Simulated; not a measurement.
**Ir: geometry relaxation (part 1 of 3)**

Ir (slab, 16 atoms in the cell), computed with DFT PBE, scalar-relativistic, plane waves, PAW, no spin polarisation.

The structure derives from an entry of the Crystallography Open Database. The input holds or restrains some coordinates. Forces given for the steps count only the free coordinates. It belongs to a series of runs on one base structure; here: clean slab, lower half held. Figures and captions count atoms from 1; the log counts them from 0 in places.

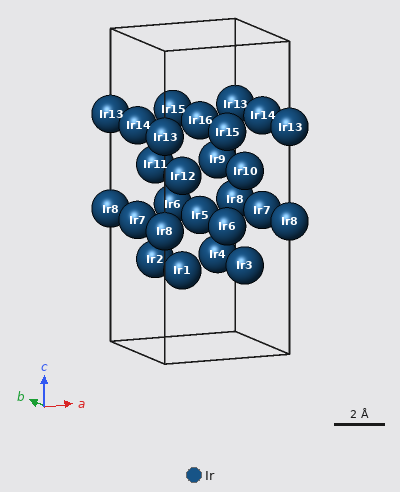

**Figure 1.** The input geometry (spheres-only view of the cell of the calculation, with the vacuum cut short, seen slightly off an axis; atoms are numbered from 1 in the order of the input). An atom can appear more than once, as a periodic image.

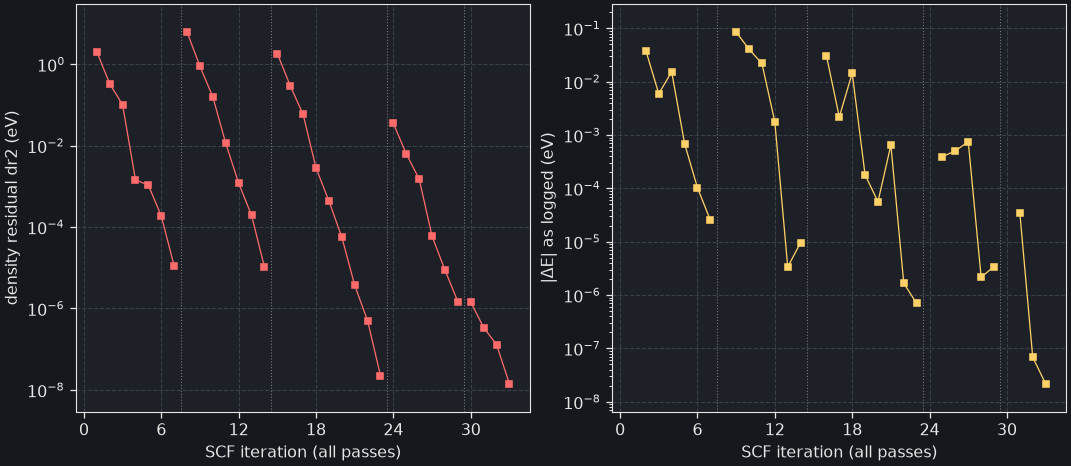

**Figure 2.** Convergence of the self-consistent field: density residual dr2 and size of the energy change against the SCF iteration. The dotted lines part the SCF passes of the relaxation: geometry steps, rejected trials and re-solves on a re-selected basis. The 5 passes take 4 to 9 iterations each, 33 in all.

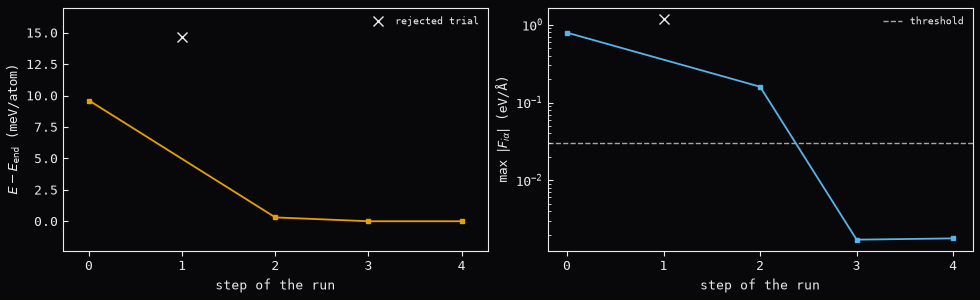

**Figure 3.** Progress of the restrained relaxation, step by step (the first geometry is step 0 here and step 1 in the log).

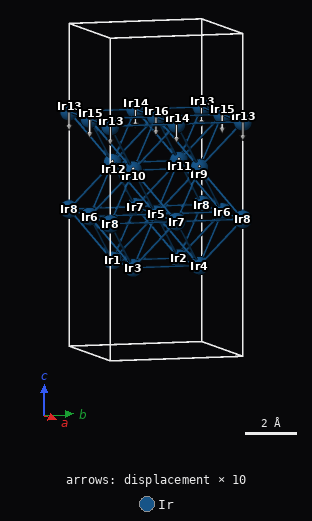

**Figure 4.** The starting structure with the displacements as white arrows, magnified 10 times (ball-and-stick view of the cell of the calculation, with the vacuum cut short, seen slightly off an axis). The largest moves, 0.078 Å, are those of Ir13, Ir14, Ir15 and Ir16. The cell doesn't change. Distances before and after: Ir10–Ir13 2.737 → 2.672 Å, Ir5–Ir10 2.737 → 2.748 Å. The energy falls by 9.6 meV per atom in 4 geometry steps. The largest force component goes from 0.79 to 0.0018 eV/Å. The line search rejected the trial step at point 1 (counted from 0) and went back. (Atoms are counted from 1 in the order of the input.)

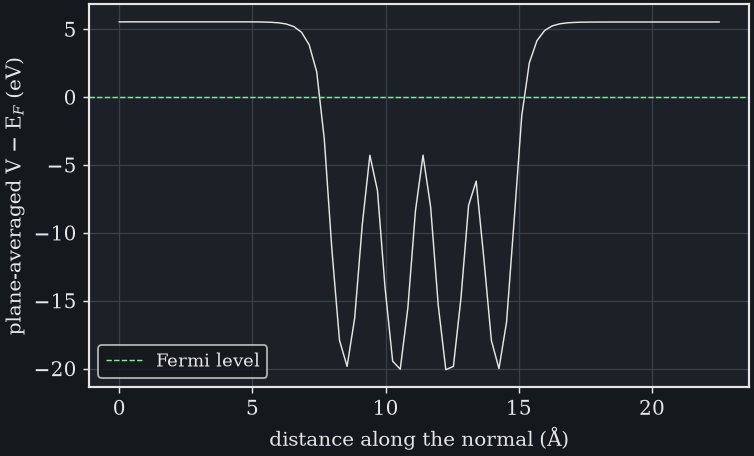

**Figure 5.** Plane average of the electrostatic potential energy of an electron across the cell, from the Fermi level. The vacuum level lies 5.54 eV above the Fermi level.

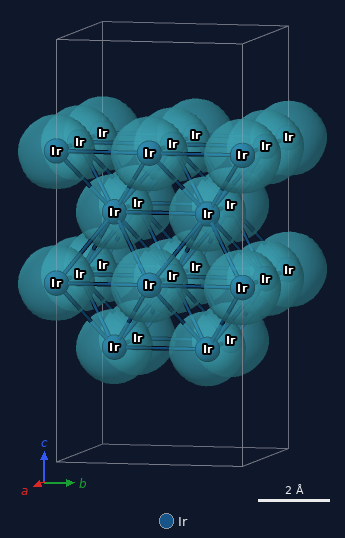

**Figure 6.** Isosurface of the valence charge density (pseudo) at 0.6 e/Å³ (cyan), seen at an oblique angle. Sticks mark near contacts. At this value the density breaks into separate islands; it holds about 80 % of the electrons treated as valence (semicore included). It is pinched off along the Ir–Ir (2.67 Å) and Ir–Ir (2.74 Å) contacts. On the grid the lowest density along these lines, outside the cores, is 0.49 e/Å³ (Ir–Ir, 2.67 Å) and 0.43 e/Å³ (Ir–Ir, 2.74 Å). In a PAW calculation such maps are meaningful between the atoms, not at the nuclei.

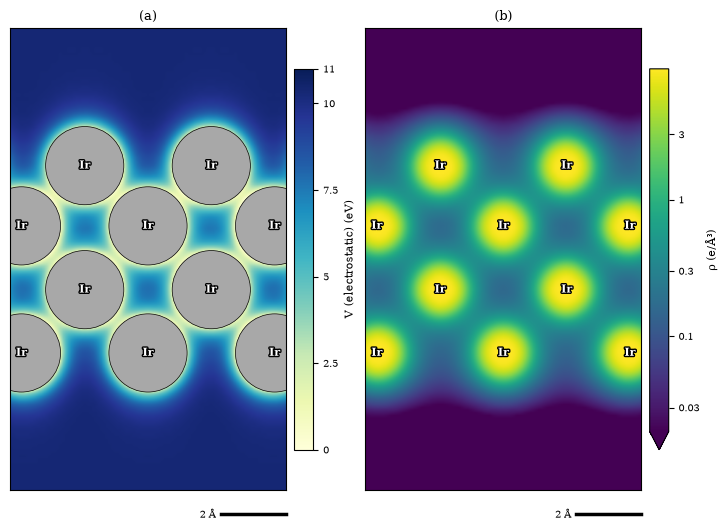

**Figure 7.** (a) electrostatic potential (local pseudopotential plus Hartree) felt by an electron; (b) valence electron density on the (110) plane of the calculation cell, a cut from vacuum to vacuum. Grey discs, where drawn, cover atomic cores. Ir–Ir (2.67 Å): ρ is about 0.49 e/Å³ halfway. Ir–Ir (2.74 Å): ρ at the midpoint is about 0.43 e/Å³. The density dies away to nearly zero in the vacuum.

The input that produced these results follows, with the program's output.

Input
```yaml
crystal:
  lattice:
    - [5.4739356049, 0.0, 0.0]
    - [0.0, 5.4739356049, 0.0]
    - [0.0, 0.0, 22.805985479]
  atoms:
    - { symbol: Ir, position: [0.25, 0.25, 0.3727091736] }
    - { symbol: Ir, position: [0.25, 0.75, 0.3727091736] }
    - { symbol: Ir, position: [0.75, 0.25, 0.3727091736] }
    - { symbol: Ir, position: [0.75, 0.75, 0.3727091736] }
    - { symbol: Ir, position: [0.5, 0.5, 0.4575697245] }
    - { symbol: Ir, position: [0.5, 0.0, 0.4575697245] }
    - { symbol: Ir, position: [0.0, 0.5, 0.4575697245] }
    - { symbol: Ir, position: [0.0, 0.0, 0.4575697245] }
    - { symbol: Ir, position: [0.75, 0.75, 0.5424302755] }
    - { symbol: Ir, position: [0.75, 0.25, 0.5424302755] }
    - { symbol: Ir, position: [0.25, 0.75, 0.5424302755] }
    - { symbol: Ir, position: [0.25, 0.25, 0.5424302755] }
    - { symbol: Ir, position: [0.0, 0.0, 0.6272908264] }
    - { symbol: Ir, position: [0.0, 0.5, 0.6272908264] }
    - { symbol: Ir, position: [0.5, 0.0, 0.6272908264] }
    - { symbol: Ir, position: [0.5, 0.5, 0.6272908264] }
basis:
  ecutwfc: 420
kpoints:
  mp_grid: { grid: [5, 5, 1] }
hamiltonian:
  xc: pbe
scf:
  occupations: { method: gaussian, width: 0.1 }
output:
  forces: true
  eigenvalues: true
  write_density: true
  write_potential: true
  elf: true
  volumetric_format: npy
relax:
  adjacent_minimum: "off"
  f_tol: 0.03
  max_steps: 70
  constraints: [{ sites: [0, 1, 2, 3, 4, 5, 6, 7] }]
efield:
  axis: 3
  dipole_correction: true
  ramp_width: 0.04
```

Command:
```bash
dft run input.yaml --threads 4 --pin off --max-ram 10240MiB --backend cpu --events-out ev --progress --plain --runs-dir out
```

What the program printed
```
Engine: dft, x86_64-unknown-linux-gnu
Pseudopotentials: kind: paw
Pseudopotential: Ir, paw, valence charge 17, recommended cutoff 420 eV (normal), Ir.paw
Functional definition: PBE
  parameter kappa = 0.804
  parameter beta = 0.06672455060314922
  exchange = pbe_x(kappa = kappa, mu = beta*pi^2/3)
  correlation = pbe_c(beta = beta)
Crystal: 16 atoms, lattice volume = 683.358 Å³
Basis set: ecut = 420 eV, 13329 PW (Γ), exchange–correlation on 80×80×320 points (8 copies of the dense FFT grid, shifted against one another)
Bands: 164, of which v1, the nominal top of the filled ones, is band 136 counted from 1 (135 counted from 0)
Symmetry: 32 space group operations
k-points: 6 of 25
Non-local potential: Ir, projectors of the file, l = 0: 3, l = 1: 2, l = 2: 2, l = 3: 1
PAW form: soft (Blöchl's): semilocal exchange-correlation on the pseudo side does not see the compensation charge
PAW one-centre angular grid: Ir, 590 points (default); XC on 64 Gauss nodes
Initial density: superposition of atomic densities (neutral atoms: chi_scale 0, normalization atom), corrected by the library's trained network
Initial wavefunctions: pseudopotential atomic-orbital guess
Functional: x = pbe(κ = 0.804, μ = 0.2195149727645171), c = pbe(β = 0.06672455060314922)
SCF iter   1: F=—  HF=-190953.744728 eV  |F-HF|=—  |Δ(HF+E_count)|=         —  Δρ=6.57e-3  dr2=2.03e0  ethr=1.77e-3  p=0.000 e·Å  D=2.17e-13 V/Å  ΔV_dip=-0.00 eV  dr2_dipole=4.93e-6  V_vac-E_F(+/−)=5.21/5.21 eV  ⟨swp⟩=7.5  Hψ=4036  notcnv=0  defer=7
efield: sawtooth ramp at fractional position 0.9800 (placed from the atoms, in the widest stretch of the axis that holds none; the zero of the levels goes with the place), width 0.0400; the density the first Hamiltonian is built on has a dipole p = 0.000 e·Å; the dipole correction subtracts the counter field D = 2.17e-13 V/Å, which shifts the + side's vacuum level by -0.00 eV against the − side's; the planar-averaged density in the ramp window peaks in size at 4.2e-6 e/Å³
preconditioner: auto → LDOS  [metal: Δε(μ)=0.019 eV  Ē_g=5.726 eV  σ=0.100 eV  W_gap=0.11  n_scr=140 (ndim 8)  ℏωp=17.0 eV  f_vac=0.586  D(μ)=30.47/eV (n_scr^D=288)  β→1.0]
SCF iter   2: F=—  HF=-190953.706400 eV  |F-HF|=—  |Δ(HF+E_count)|=   3.83e-2  Δρ=4.32e-3  dr2=3.32e-1  ethr=7.45e-4  p=0.000 e·Å  D=3.72e-6 V/Å  ΔV_dip=-0.00 eV  dr2_dipole=2.31e-6  V_vac-E_F(+/−)=5.38/5.38 eV  ⟨swp⟩=2.0  Hψ=1295  notcnv=0  defer=79
SCF iter   3: F=—  HF=-190953.700435 eV  |F-HF|=—  |Δ(HF+E_count)|=   5.96e-3  Δρ=2.16e-3  dr2=1.01e-1  ethr=1.22e-4  p=0.000 e·Å  D=4.58e-6 V/Å  ΔV_dip=-0.00 eV  dr2_dipole=3.93e-7  V_vac-E_F(+/−)=5.40/5.40 eV  ⟨swp⟩=2.0  Hψ=1354  notcnv=0  defer=79
SCF iter   4: F=—  HF=-190953.685031 eV  |F-HF|=—  |Δ(HF+E_count)|=   1.54e-2  Δρ=3.97e-4  dr2=1.44e-3  ethr=3.73e-5  p=0.000 e·Å  D=2.10e-6 V/Å  ΔV_dip=-0.00 eV  dr2_dipole=1.09e-7  V_vac-E_F(+/−)=5.48/5.48 eV  ⟨swp⟩=2.0  Hψ=1322  notcnv=0  defer=79
SCF iter   5: F=—  HF=-190953.684338 eV  |F-HF|=—  |Δ(HF+E_count)|=   6.94e-4  Δρ=1.85e-4  dr2=1.07e-3  ethr=5.28e-7  p=0.000 e·Å  D=1.06e-6 V/Å  ΔV_dip=-0.00 eV  dr2_dipole=2.13e-8  V_vac-E_F(+/−)=5.50/5.50 eV  ⟨swp⟩=3.0  Hψ=1838  notcnv=0  defer=60
SCF iter   6: F=—  HF=-190953.684235 eV  |F-HF|=—  |Δ(HF+E_count)|=   1.03e-4  Δρ=9.17e-5  dr2=1.87e-4  ethr=3.95e-7  p=0.000 e·Å  D=6.90e-8 V/Å  ΔV_dip=-0.00 eV  dr2_dipole=5.80e-9  V_vac-E_F(+/−)=5.51/5.51 eV  ⟨swp⟩=2.0  Hψ=1307  notcnv=0  defer=60
SCF iter   7: F=-190953.684208 eV  HF=-190953.684210 eV  |F-HF|=1.71e-6  |Δ(HF+E_count)|=   2.53e-5  Δρ=2.35e-5  dr2=1.11e-5  ethr=8.27e-9  p=-0.000 e·Å  D=-1.82e-7 V/Å  ΔV_dip=0.00 eV  dr2_dipole=3.39e-10  V_vac-E_F(+/−)=5.53/5.53 eV  ⟨swp⟩=21.5  Hψ=10664  notcnv=0
SCF 1 converged in 7 iterations: F = -190953.684208 eV  dr2 = 1.11e-5
  greatest PAW one-centre occupation: 1.000 electrons in one spin orbital (limit 2), on the Ir atom at site 7 (counted from 0), in its partial waves of l = 0
relax step   1: F+E_penalty+E_count = -190953.68420785 eV  Δ(F+E_penalty+E_count) = +0.000e0 eV  max|allowed force component| = 7.929e-1 eV/Å  Δτ_max = 0.0000 Å  (7 SCF iters, dr2 threshold 2.25e-5 eV, accepted)
Initial density: handed on by an earlier stage of this run
Initial wavefunctions: those handed on with the density
iter 1 solved again at ethr=2.25e-3 eV; its pass at ethr=3.10e-3 eV (dr2=6.11e0 eV) is discarded
SCF iter   1: F=—  HF=-190953.753129 eV  |F-HF|=—  |Δ(HF+E_count)|=         —  Δρ=1.07e-2  dr2=6.17e0  ethr=2.25e-3  p=0.000 e·Å  D=1.07e-6 V/Å  ΔV_dip=-0.00 eV  dr2_dipole=2.24e0  V_vac-E_F(+/−)=5.46/5.46 eV  ⟨swp⟩=1.2  Hψ=3326  notcnv=0  defer=80
efield: sawtooth ramp at fractional position 0.9800 (handed on by an earlier solve), width 0.0400; the density the first Hamiltonian is built on has a dipole p = 0.000 e·Å; the dipole correction subtracts the counter field D = 1.07e-6 V/Å, which shifts the + side's vacuum level by -0.00 eV against the − side's; the planar-averaged density in the ramp window peaks in size at 3.7e-6 e/Å³
preconditioner: auto → LDOS  [metal: Δε(μ)=0.007 eV  Ē_g=6.035 eV  σ=0.100 eV  W_gap=0.04  n_scr=140 (ndim 8)  ℏωp=17.0 eV  f_vac=0.596  D(μ)=28.68/eV (n_scr^D=264)  β→1.0]
SCF iter   2: F=—  HF=-190953.667755 eV  |F-HF|=—  |Δ(HF+E_count)|=   8.54e-2  Δρ=4.34e-3  dr2=8.86e-1  ethr=2.25e-3  p=0.010 e·Å  D=2.60e-3 V/Å  ΔV_dip=-0.06 eV  dr2_dipole=2.20e-1  V_vac-E_F(+/−)=5.47/5.53 eV  ⟨swp⟩=2.0  Hψ=1234  notcnv=0  defer=80
SCF iter   3: F=—  HF=-190953.627029 eV  |F-HF|=—  |Δ(HF+E_count)|=   4.07e-2  Δρ=2.61e-3  dr2=1.57e-1  ethr=3.26e-4  p=0.001 e·Å  D=2.63e-4 V/Å  ΔV_dip=-0.01 eV  dr2_dipole=4.20e-2  V_vac-E_F(+/−)=5.52/5.53 eV  ⟨swp⟩=2.2  Hψ=1415  notcnv=0  defer=86
SCF iter   4: F=—  HF=-190953.605076 eV  |F-HF|=—  |Δ(HF+E_count)|=   2.20e-2  Δρ=7.61e-4  dr2=1.14e-2  ethr=5.78e-5  p=0.005 e·Å  D=1.25e-3 V/Å  ΔV_dip=-0.03 eV  dr2_dipole=1.48e-3  V_vac-E_F(+/−)=5.51/5.54 eV  ⟨swp⟩=2.7  Hψ=1626  notcnv=0  defer=86
SCF iter   5: F=—  HF=-190953.603301 eV  |F-HF|=—  |Δ(HF+E_count)|=   1.77e-3  Δρ=2.54e-4  dr2=1.20e-3  ethr=4.21e-6  p=0.003 e·Å  D=8.13e-4 V/Å  ΔV_dip=-0.02 eV  dr2_dipole=9.65e-5  V_vac-E_F(+/−)=5.53/5.54 eV  ⟨swp⟩=2.7  Hψ=1643  notcnv=0  defer=90
SCF iter   6: F=—  HF=-190953.603304 eV  |F-HF|=—  |Δ(HF+E_count)|=   3.36e-6  Δρ=9.35e-5  dr2=1.94e-4  ethr=4.40e-7  p=0.002 e·Å  D=6.38e-4 V/Å  ΔV_dip=-0.01 eV  dr2_dipole=2.47e-5  V_vac-E_F(+/−)=5.53/5.54 eV  ⟨swp⟩=2.5  Hψ=1330  notcnv=0  defer=90
SCF iter   7: F=-190953.603309 eV  HF=-190953.603314 eV  |F-HF|=4.74e-6  |Δ(HF+E_count)|=   9.63e-6  Δρ=2.88e-5  dr2=1.05e-5  ethr=1.44e-8  p=0.002 e·Å  D=5.48e-4 V/Å  ΔV_dip=-0.01 eV  dr2_dipole=1.61e-7  V_vac-E_F(+/−)=5.53/5.55 eV  ⟨swp⟩=22.0  Hψ=10887  notcnv=0
SCF 2 converged in 7 iterations: F = -190953.603309 eV  dr2 = 1.05e-5
  greatest PAW one-centre occupation: 1.000 electrons in one spin orbital (limit 2), on the Ir atom at site 11 (counted from 0), in its partial waves of l = 0
relax step   2: F+E_penalty+E_count = -190953.60330931 eV  Δ(F+E_penalty+E_count) = +8.090e-2 eV  max|allowed force component| = 1.204e0 eV/Å  Δτ_max = 0.1945 Å  (7 SCF iters, dr2 threshold 3.93e-5 eV, rejected (line search))
iter 1 solved again at ethr=6.00e-4 eV; its pass at ethr=3.10e-3 eV (dr2=1.63e0 eV) is discarded
```

Time and hardware: a run of the PBE relaxation behind this (16 atoms in its input) needed 54 s of wall time on 4 threads of Intel Xeon 6975P-C (Granite Rapids), with a peak memory of 2.4 GiB. The host was shared with other jobs. The program was a development build.
